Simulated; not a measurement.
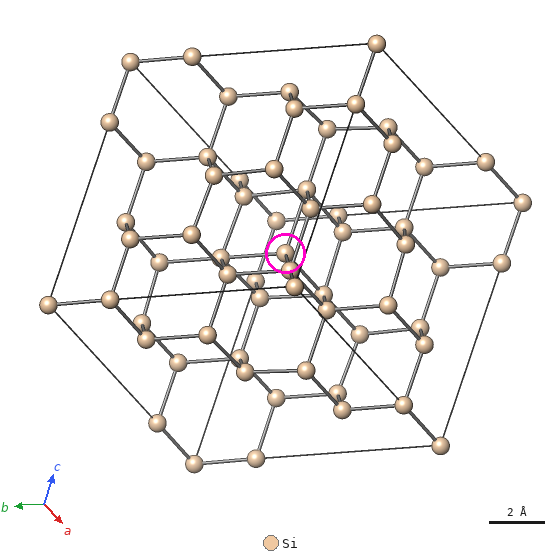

The figure gives a ball-and-stick picture of the atoms, viewed from a general direction. The supercell is drawn as a box. The host is Si, in a cell of 32 sites, and the cell carries a charge of +1. A ring marks the defect's site.

### Spot the defect.

An interstitial silicon atom. It is bonded to four Si in a tetrahedral arrangement at about 2.5 Å.

Electronic-structure method: DFT PBEsol, scalar-relativistic, plane waves, PAW. Parameters: a cutoff energy of 420 eV, a 3×3×3 mesh of k-points, Gaussian smearing of 0.02 eV, collinear spins.

### Does the defect carry a magnetic moment?

No net moment in this solution; with an odd number of electrons that comes from partly filled bands.

The atoms were relaxed in the host's cell with DFT PBEsol, scalar-relativistic, plane waves, PAW.

Timing: the PBEsol relaxation behind this (33 atoms in its input) took 79 s of wall time on 4 threads of Arm Neoverse V2, with a peak memory of 1.6 GiB. The machine was shared, and the program was a development build.
